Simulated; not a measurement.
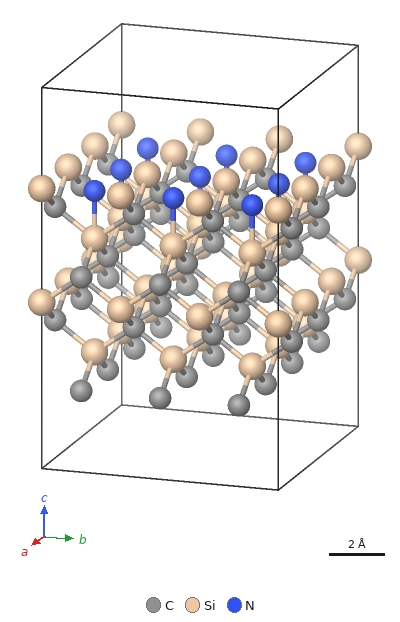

The starting structure (ball-and-stick view of the 3 × 3 repeat of the cell, with the vacuum cut short, seen slightly off an axis). An atom can appear more than once, as a periodic image.

## Geometry relaxation of Si$_{4}$C$_{4}$N (part 1 of 5)

System: Si$_{4}$C$_{4}$N (slab, 9 atoms in the cell).
Method: DFT PBEsol, scalar-relativistic, plane waves, PAW.

The structure derives from an entry of the Crystallography Open Database. The run did not end well. The input holds or restrains some coordinates. It belongs to a series of runs on one base structure; here: N over the place (2/4, 2/4) of the surface cell, its height relaxed.

## Output
```
Engine: dft, x86_64-unknown-linux-gnu
Pseudopotentials: kind: paw
Pseudopotential: C, paw, valence charge 4, recommended cutoff 420 eV (normal), C.paw
Pseudopotential: Si, paw, valence charge 4, recommended cutoff 420 eV (normal), Si.paw
Pseudopotential: N, paw, valence charge 5, recommended cutoff 420 eV (normal), N.paw
Functional definition: PBEsol
  exchange = pbesol_x
  correlation = pbesol_c
Crystal: 9 atoms, lattice volume = 252.669 Å³
Basis set: ecut = 420 eV, 4985 PW (Γ), exchange–correlation on 48×48×360 points (8 copies of the dense FFT grid, shifted against one another)
Bands: 29, of which v1, the nominal top of the filled ones, is band 19 counted from 1 (18 counted from 0)
Symmetry: 4 space group operations
k-points: 25 of 81
Non-local potential: C, projectors of the file, l = 0: 2, l = 1: 2, l = 2: 1
Non-local potential: Si, projectors of the file, l = 0: 2, l = 1: 2, l = 2: 2
Non-local potential: N, projectors of the file, l = 0: 2, l = 1: 2, l = 2: 1
PAW form: soft (Blöchl's): semilocal exchange-correlation on the pseudo side does not see the compensation charge
PAW frozen core: C, regenerated for the run's functional, and the local potential with it (the file was generated under x = pbe(κ = 0.804, μ = 0.2195149727645171), c = pbe(β = 0.06672455060314922))
PAW frozen core: Si, regenerated for the run's functional, and the local potential with it (the file was generated under x = pbe(κ = 0.804, μ = 0.2195149727645171), c = pbe(β = 0.06672455060314922))
PAW frozen core: N, regenerated for the run's functional, and the local potential with it (the file was generated under x = pbe(κ = 0.804, μ = 0.2195149727645171), c = pbe(β = 0.06672455060314922))
PAW one-centre angular grid: C, 110 points (default); XC on 64 Gauss nodes
PAW one-centre angular grid: Si, 110 points (default); XC on 64 Gauss nodes
PAW one-centre angular grid: N, 110 points (default); XC on 64 Gauss nodes
Initial density: superposition of atomic densities (neutral atoms: chi_scale 0, normalization atom)
Starting moments: Σ|m| = 3 μB on 1 of 9 sites
Initial wavefunctions: pseudopotential atomic-orbital guess
Functional: x = pbesol(κ = 0.804, μ = 0.12345679012345678), c = pbesol(β = 0.046)
```

Timing: the PBEsol relaxation behind this (9 atoms in its input) was stopped at its time limit after 6.2 min of wall time on 2 threads of Intel Xeon Platinum 8259CL (Skylake/Cascade Lake), with a peak memory of 1.1 GiB. Command: `dft run input.yaml --threads 2 --pin off --max-ram 5120MiB --backend cpu --events-out ev --progress --plain --runs-dir out`. The host was shared, so the time is rough. The program was a development build.
